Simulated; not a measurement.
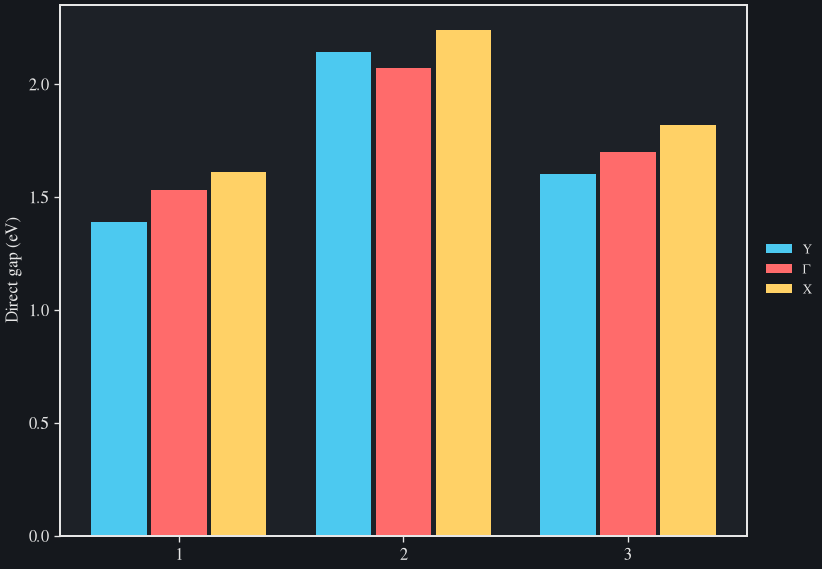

Direct gap at each named k point, by several methods on one cell of RuTe2, space group Pnnm (No. 58), 6 atoms in the cell, relaxed with r2SCAN; a = 5.33 Å, b = 6.44 Å, c = 4.04 Å, α = 90.00°, β = 90.00°, γ = 90.00°. All runs are without spin-orbit coupling and carry no moments. The names follow the standardised cell of this lattice; in reduced coordinates of the cell that was run, Y is (0, 0.5, 0) and X is (0.5, 0, 0). The smallest gap is indirect or lies off these points.

Question: Which column is which method? They are HSE06, r2SCAN and PBE.

Answer: 1 is PBE; 2 is HSE06; 3 is r2SCAN.

| method | program | Y (eV) | Γ (eV) | X (eV) |
| --- | --- | --- | --- | --- |
| PBE | unnamed code | 1.39 | 1.53 | 1.61 |
| r2SCAN | unnamed code | 1.60 | 1.70 | 1.82 |
| HSE06 | unnamed code | 2.14 | 2.07 | 2.24 |

Question: Does HSE06 open these direct gaps by one amount over PBE?

Answer: The shifts are +0.75 eV at Y, +0.54 eV at Γ and +0.63 eV at X, and at points that aren't plotted +1.06 eV (Z), +1.38 eV (T), +0.91 eV (U), +0.63 eV (S) and +0.79 eV (R): over the named points that both runs hold, a spread of 0.84 eV on a mean of 0.84 eV, so one shift doesn't describe them.

Settings. PBE: built-in PAW set, 6×4×6 k mesh, 420 eV cutoff, Fermi-Dirac smearing of 0.02 eV. r2SCAN: built-in PAW set, 6×4×6 k mesh, 500 eV cutoff, fixed occupations. HSE06: built-in PAW set, 4×2×4 k mesh, 420 eV cutoff, fixed occupations.

The cell comes from a database of computed structures, and whether it is the stable form of this composition wasn't checked. Spin-orbit coupling is left out, which matters for Te. LDA, GGA and most meta-GGA functionals understate gaps. r2SCAN and HSE06: the PAW data sets were made with another functional. HSE06: the k mesh is coarse, so the values aren't converged, least of all with exact exchange. Over all k points computed the smallest gap is 0.27 eV in PBE, 0.52 eV in r2SCAN and 1.07 eV in HSE06, from the valence top at (0.354, 0, 0) in reduced coordinates to the conduction bottom at T. The names follow the standardised cell of this lattice; in reduced coordinates of the cell that was run, Z is (0, 0, 0.5), T is (0, 0.5, 0.5), U is (0.5, 0, 0.5), S is (0.5, 0.5, 0) and R is (0.5, 0.5, 0.5).

Wall times with 6 atoms in the input: PBE single point, 7.7 s; r2SCAN single point, 18 s; HSE06 single point, 2.3 min. They ran on 4 threads of Arm Neoverse V1. Launch command: `dft run input.yaml --threads 4 --pin off --max-ram 4608MiB --backend cpu --events-out ev --progress --plain --runs-dir out`. Each time covers all that its run computed. The hosts were shared, and the program was a development build.
